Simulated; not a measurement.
The compound is GeO2 (space group P3_221, No. 154), taken as coordinates from a relaxation at a target pressure of 15 GPa with the program, DFT PBE, scalar-relativistic, plane waves, PAW.

```
CELL_PARAMETERS angstrom
4.56803 0.00000 0.00000
-2.28402 3.95603 0.00000
0.00000 0.00000 5.51686
ATOMIC_POSITIONS crystal
Ge 0.42441 0.00000 0.66667
Ge 0.00000 0.42441 0.33333
Ge 0.57559 0.57559 0.00000
O 0.35767 0.33329 0.74383
O 0.33329 0.35767 0.25617
O 0.66671 0.02438 0.41050
O 0.64233 0.97562 0.92284
O 0.97562 0.64233 0.07716
O 0.02438 0.66671 0.58950
```

Bonds are taken as Ge–O below 2 Å; no other contact counts. Atoms with one bond or none are removed and atoms with two bonds are replaced by edges, until no such atom is left.

Derive the underlying net.

The result is a uninodal 4-connected, three-periodic net: Ge is a 4-connected node. O becomes part of the edges. It is the qtz net, known from quartz. It is a single net, without interpenetration.

```tsv
node	links	point symbol	coordination sequence
Ge	4	6^4.8^2	4 12 30 52 80 116 156 204
```

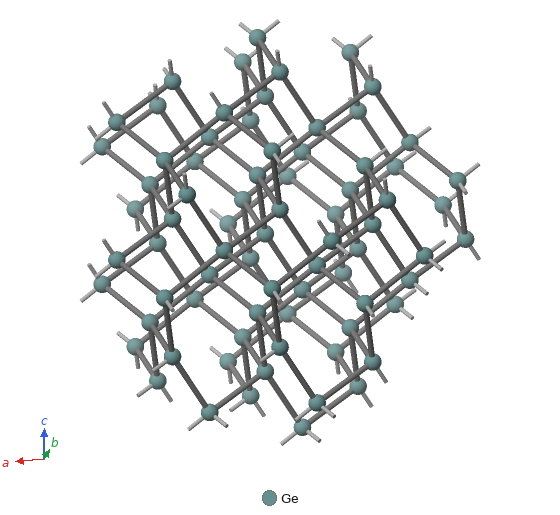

Nodes are coloured by element. Edges to nodes outside the piece are drawn as stubs.

The run behind this (9 atoms in its input) took 83 s of wall time on 2 threads of Arm Neoverse N1, with a peak memory of 0.39 GiB. The command was `dft run input.yaml --threads 2 --pin off --max-ram 5120MiB --backend cpu --events-out ev --progress --plain --runs-dir out`. The host was shared with other jobs. The program was a development build.
